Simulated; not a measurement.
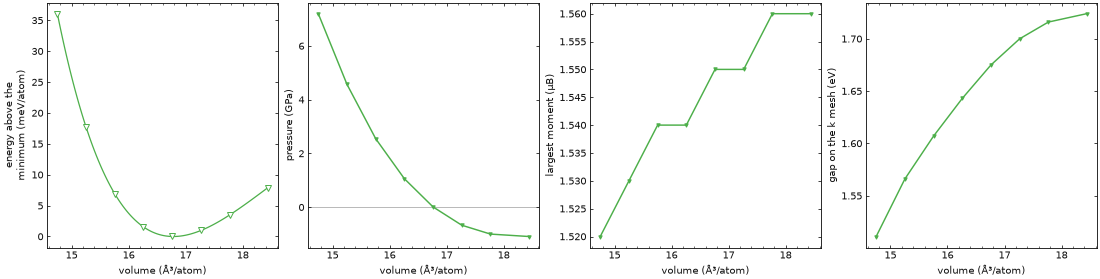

The figure shows the energy above the minimum, pressure, largest moment and gap on the k mesh against volume for VClO, space group Pmmn (No. 59).

Cell as given: a = 3.347 Å, b = 3.780 Å, c = 7.949 Å, α = 90.00°, β = 90.00°, γ = 90.00°; 6 atoms.

Computed with an electronic-structure code: third-order Birch-Murnaghan fit to density functional energies at scaled volumes of the given relaxed cell, shape and atoms relaxed at each volume; energies count from the fitted minimum; plane waves with PAW datasets, Γ-centred k mesh. Level: PBE with D3(BJ), collinear spin. Hubbard U_eff: V d 3.25 eV. The state reached is ferromagnetic.

wave cutoff 420 eV; k mesh 8×8×4; occupations Gaussian; smearing width 0.02 eV.

Tabulate the plotted points.

| volume (Å³/atom) | energy above the minimum (meV/atom) | pressure (GPa) | largest moment (μB) | gap on the k mesh (eV) |
| --- | --- | --- | --- | --- |
| 14.750 | 36.0 | 7.20 | 1.52 | 1.511 |
| 15.253 | 17.8 | 4.57 | 1.53 | 1.566 |
| 15.756 | 6.9 | 2.55 | 1.54 | 1.607 |
| 16.259 | 1.5 | 1.06 | 1.54 | 1.643 |
| 16.762 | 0.0 | 0.01 | 1.55 | 1.675 |
| 17.265 | 1.0 | −0.67 | 1.55 | 1.700 |
| 17.768 | 3.5 | −1.00 | 1.56 | 1.716 |
| 18.438 | 7.9 | −1.09 | 1.56 | 1.724 |

Keep in mind: another magnetic order may lie lower; pressure derivative unusual; state may not be the lowest.

Wall time of the runs with 6 atoms in the input, where recorded: PBE+U+D3(BJ) fixed-volume relaxation (7 runs), 80 s to 2.1 min each; PBE+U+D3(BJ) cell relaxation, 2.4 min. They ran on 2 threads of Arm Neoverse V2. Each time covers all that its run computed. The hosts were shared with other jobs. The program was a development build.
